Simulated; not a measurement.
A series of calculations on Mo2N

**1. Relaxation**

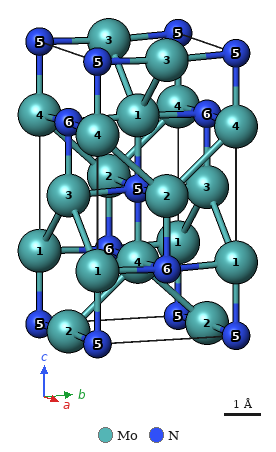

Starting structure of solid Mo$_{2}$N (set up in I4_1/amd). A ball-and-stick model of the conventional cell (2 times the calculation's cell), seen slightly off an axis. Lengths and directions refer to the drawn axes.

The calculation used DFT PBE, scalar-relativistic, plane waves, PAW.

Input file:
```yaml
crystal:
  lattice:
    - [-2.1225742021, 2.1225742021, 4.0351945526]
    - [2.1225742021, -2.1225742021, 4.0351945526]
    - [2.1225742021, 2.1225742021, -4.0351945526]
  atoms:
    - { symbol: Mo, position: [0.2592934026, 0.2592934026, 0.0] }
    - { symbol: Mo, position: [0.0092934026, 0.5092934026, 0.5] }
    - { symbol: Mo, position: [0.4907065974, 0.9907065974, 0.5] }
    - { symbol: Mo, position: [0.7407065974, 0.7407065974, 0.0] }
    - { symbol: "N", position: [0.0, 0.0, 0.0] }
    - { symbol: "N", position: [0.75, 0.25, 0.5] }
basis:
  ecutwfc: 420
kpoints:
  mp_grid: { grid: [12, 12, 12] }
hamiltonian:
  xc: pbe
scf:
  occupations: { method: gaussian, width: 0.1 }
output:
  forces: true
  stress: true
  eigenvalues: true
  write_density: true
  write_potential: true
  elf: true
  volumetric_format: npy
relax:
  adjacent_minimum: "off"
  f_tol: 0.005
  max_steps: 80
  cell: { stress_tol: 0.05 }
```

Command:
```bash
dft run input.yaml --threads 2 --pin off --max-ram 5120MiB --backend cpu --events-out ev --progress --plain --runs-dir out
```

### What does the optimiser find from here?

The energy falls by 0.5 meV per atom in 3 accepted moves (6 points after the start). Largest force component: 0.09 eV/Å at the start, 0.0006 eV/Å at the end. Pressure: 0.11 GPa at the start and 0.00 GPa at the end. The line search rejected the trial step at point 2 of the run, counted from 0. At 2 points the geometry stayed and the basis and grid were re-selected for the new cell (energy shift of less than 0.05 meV per atom at most each time). The largest moves relative to the cell, 0.011 Å, are those of Mo1, Mo2, Mo3 and Mo4. Mo4 goes along −c. N stays in place. Cell: a = b 4.245 → 4.253 Å (+0.2 %), c 8.070 → 8.029 Å (−0.5 %). Volume −0.1 %. Some distances before and after: Mo1–Mo3 2.827 → 2.809 Å, Mo1–Mo3 (another image) 3.034 → 3.045 Å, Mo1–Mo4 3.006 → 3.013 Å, Mo1–N6 2.124 → 2.128 Å. The space group stays I4_1/amd (No. 141). The run took 120 s on 2 threads of Arm Neoverse V1, with other jobs on the host, peak memory 0.62 GiB.

**2. Relaxation**

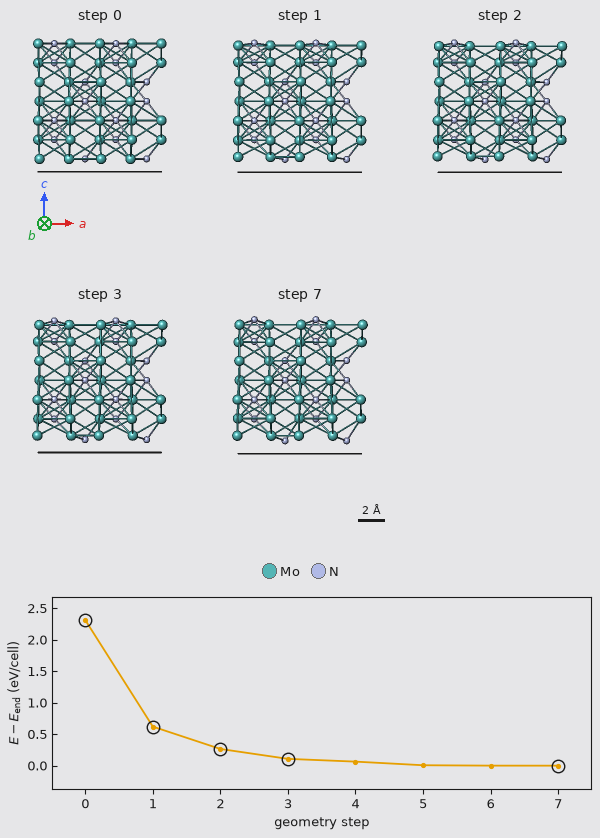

Frames of a relaxation of a slab of composition Mo2N (cut from the I4_1/amd phase), marked on the history of the run. Style: ball-and-stick. Shown: the 2 × 1 repeat of the cell, outlined in the plane, without the vacuum (origin shifted), along the b axis.

Case: (1 1 0) slab, atoms relaxed. The slab is the (1 1 0) face of Mo2N.

These are results of DFT PBE, scalar-relativistic, plane waves, PAW, not measurements.

The input:
```yaml
crystal:
  lattice:
    - [5.0163454287, 0.0, 0.0]
    - [1.4097833366, 4.81416996, 0.0]
    - [0.0, 0.0, 24.0229111538]
  atoms:
    - { symbol: Mo, position: [0.2393183294, 0.2393183294, 0.3122019622] }
    - { symbol: Mo, position: [0.7606816706, 0.7606816706, 0.3122019622] }
    - { symbol: "N", position: [0.5, 0.5, 0.3122019622] }
    - { symbol: Mo, position: [0.7393183294, 0.2393183294, 0.3748013081] }
    - { symbol: Mo, position: [0.2606816706, 0.7606816706, 0.3748013081] }
    - { symbol: "N", position: [0.0, 0.5, 0.3748013081] }
    - { symbol: Mo, position: [0.7393183294, 0.7393183294, 0.4374006541] }
    - { symbol: Mo, position: [0.2606816706, 0.2606816706, 0.4374006541] }
    - { symbol: "N", position: [0.0, 0.0, 0.4374006541] }
    - { symbol: Mo, position: [0.2393183294, 0.7393183294, 0.5] }
    - { symbol: Mo, position: [0.7606816706, 0.2606816706, 0.5] }
    - { symbol: "N", position: [0.5, 0.0, 0.5] }
    - { symbol: Mo, position: [0.2393183294, 0.2393183294, 0.5625993459] }
    - { symbol: Mo, position: [0.7606816706, 0.7606816706, 0.5625993459] }
    - { symbol: "N", position: [0.5, 0.5, 0.5625993459] }
    - { symbol: Mo, position: [0.7393183294, 0.2393183294, 0.6251986919] }
    - { symbol: Mo, position: [0.2606816706, 0.7606816706, 0.6251986919] }
    - { symbol: "N", position: [0.0, 0.5, 0.6251986919] }
    - { symbol: Mo, position: [0.7393183294, 0.7393183294, 0.6877980378] }
    - { symbol: Mo, position: [0.2606816706, 0.2606816706, 0.6877980378] }
    - { symbol: "N", position: [0.0, 0.0, 0.6877980378] }
basis:
  ecutwfc: 420
kpoints:
  mp_grid: { grid: [7, 7, 1] }
hamiltonian:
  xc: pbe
scf:
  occupations: { method: gaussian, width: 0.1 }
output:
  forces: true
  eigenvalues: true
  write_density: true
  write_potential: true
  elf: true
  volumetric_format: npy
relax:
  adjacent_minimum: "off"
  f_tol: 0.02
  max_steps: 60
efield:
  axis: 3
  dipole_correction: true
  ramp_width: 0.04
```

Launched with:
```bash
dft run input.yaml --threads 2 --pin off --max-ram 5120MiB --backend cpu --events-out ev --progress --plain --runs-dir out
```

**Describe the path.**

The largest moves, 0.29 Å, are those of Mo1, Mo2, Mo19 and Mo20. Mo1 goes at 54° to the normal (+c side). By element the largest moves are Mo 0.29 Å, N 0.23 Å. The cell doesn't change. Among the contacts that change: Mo16–Mo19 2.924 → 2.652 Å, Mo16–Mo20 3.045 → 2.810 Å, Mo13–Mo20 3.013 → 2.823 Å, Mo19–N21 2.093 → 1.906 Å. Bond angles that change, for instance: Mo19–N21–Mo20 180.0° → 155.7°, Mo16–N21–Mo17 90.1° → 79.9°, Mo16–N21–Mo19 87.7° → 77.8°. The energy falls by 2.314 eV per cell of the calculation in 7 geometry steps. Largest force component: 2.1 eV/Å at the start, 0.011 eV/Å at the end. Energy changes below include the shifts from bases selected anew. From step 0 to 1: Mo atoms move most (0.19 Å), energy −1.693 eV per cell of the calculation. From step 1 to 2: Mo atoms move most (0.09 Å), energy −0.355 eV per cell of the calculation. From step 2 to 3: N atoms move most (0.08 Å), energy −0.157 eV per cell of the calculation. From step 3 to 7: N atoms move most (0.09 Å), energy −0.108 eV per cell of the calculation.

```
step  E − E(0), meV/atom  largest force component, eV/Å
   0                0.00                         2.1214
   1              -80.63                         1.1227
   2              -97.54                         0.6839
   3             -105.03                         0.4148
   4             -107.12                         0.3591
   5             -109.86                         0.1254
   6             -110.15                         0.0420
   7             -110.18                         0.0111
```

Limits of the set-up: the cell has an odd number of electrons but was run without spin polarisation.

**3. A change**

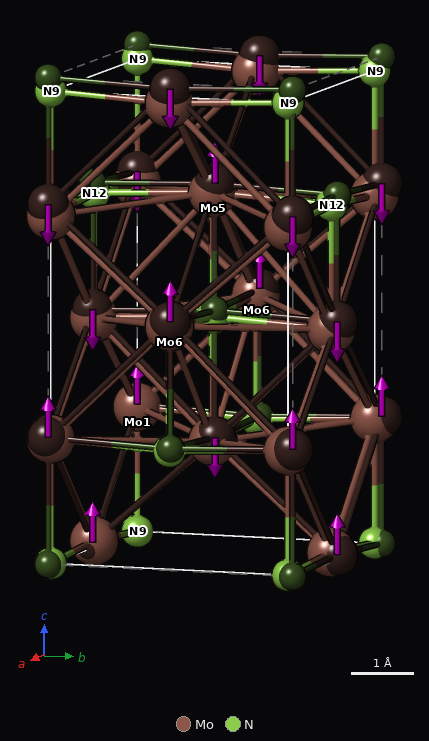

Solid Mo₂N (set up in I4_1/amd), drawn pale, and a changed version of it, drawn solid. The purple arrows show how the atoms are displaced (without the part that the change of the cell carries along), magnified 30 times. A ball-and-stick model of the cell of the calculation, seen slightly off an axis.

These are results of DFT PBEsol, scalar-relativistic, plane waves, PAW, not measurements. (plane-wave cutoff 420 eV; k-point mesh 8 × 8 × 6; occupations gaussian; smearing width 0.1 eV; no spin polarisation)

Describe the change and its computed effect.

Equal strain along all axes, −3.0 %, is applied. The cell is then held and the atoms relaxed. Energy change: +107 meV per atom. The pressure goes from 0.0 to 36.2 GPa. The principal stresses (compression positive) are 32.7 GPa along c and 38.0 GPa across it. The drawn cell changes as follows: a = b 4.213 → 4.087 Å (−3.0 %), c 7.955 → 7.716 Å (−3.0 %); the volume changes by −8.7 %. The largest moves relative to the cell, 0.023 Å, are those of Mo atoms. N stays in place. Among the bonded contacts that change: Mo–Mo 2.785 → 2.671 Å, Mo–Mo 2.897 → 2.810 Å, Mo–Mo 2.984 → 2.898 Å, Mo–N 2.108 → 2.046 Å. The space group stays I4_1/amd (No. 141).

**4. A change**

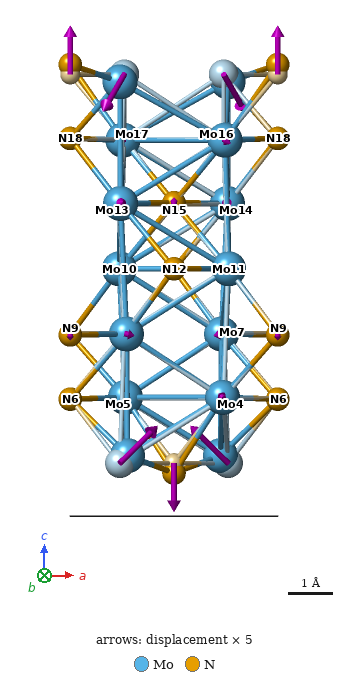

A (1 1 0) slab of Mo2N as cut from the relaxed bulk, drawn pale, and a changed version of it, drawn solid. The purple arrows show how the atoms are displaced, magnified 5 times. The picture is a ball-and-stick view of the cell of the calculation, outlined in the plane, without the vacuum, seen along the b axis.

Computed with DFT PBE, scalar-relativistic, plane waves, PAW. Set-up: plane-wave cutoff 420 eV; occupations gaussian; smearing width 0.1 eV; no spin polarisation. The k-mesh is chosen for each cell (7×7×11, 7×7×1).

What was done to the structure, and with what result?

Answer. The atoms of the slab are relaxed at the bulk's in-plane cell. The surface energy (mean of the two faces) falls from 3.32 to 2.54 J/m². The top spacing, between the Mo2N and Mo2N planes, goes from 1.50 to 1.47 Å (−2.1 %), the bottom one (Mo2N to Mo2N) from 1.50 to 1.47 Å (−2.1 %). The top plane rumples by 0.40 Å. The lattice vectors keep their values. The largest moves relative to the layer's centre, 0.29 Å, are those of Mo atoms. Largest moves by element: Mo 0.29 Å, N 0.23 Å. Near-neighbour distances before and after: Mo–Mo 2.924 → 2.652 to 3.053 Å, Mo–Mo 3.045 → 2.810 to 3.081 Å, Mo–Mo 3.013 → 2.823 to 3.115 Å, Mo–N 2.093 → 1.906 to 2.121 Å.

**5. Series**

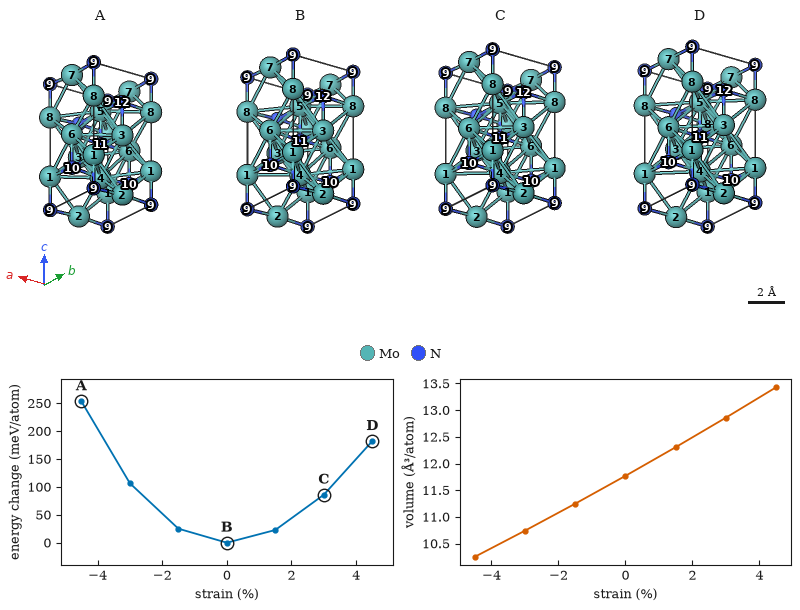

Members of a series of calculations on crystalline Mo₂N (set up in I4_1/amd), marked on the first curve. A ball-and-stick model of the cell of the calculation, seen from a free direction.

The calculation used an electronic-structure code, DFT PBEsol, scalar-relativistic, plane waves, PAW. Set-up: plane-wave cutoff 420 eV; k-point mesh 8 × 8 × 6; occupations gaussian; smearing width 0.1 eV; no spin polarisation.

Describe the series.

Answer. Equal strain along all axes, cell held, atoms relaxed. A (strain −4.5 %): energy change 253 meV/atom, volume 10.25 Å³ per atom. B (strain 0.0 %): energy change 0.0 meV/atom, volume 11.77 Å³ per atom. C (strain 3.0 %): energy change 85.9 meV/atom, volume 12.86 Å³ per atom. D (strain 4.5 %): energy change 182 meV/atom, volume 13.43 Å³ per atom. The rest compares A with D. Cell: a = b 4.024 → 4.403 Å (+9.4 %), c 7.597 → 8.313 Å (+9.4 %). Volume +31.0 %. Near-neighbour distances before and after: Mo–Mo 2.618 → 2.996 Å, Mo–Mo 2.767 → 3.027 Å, Mo–Mo 2.854 → 3.114 Å.
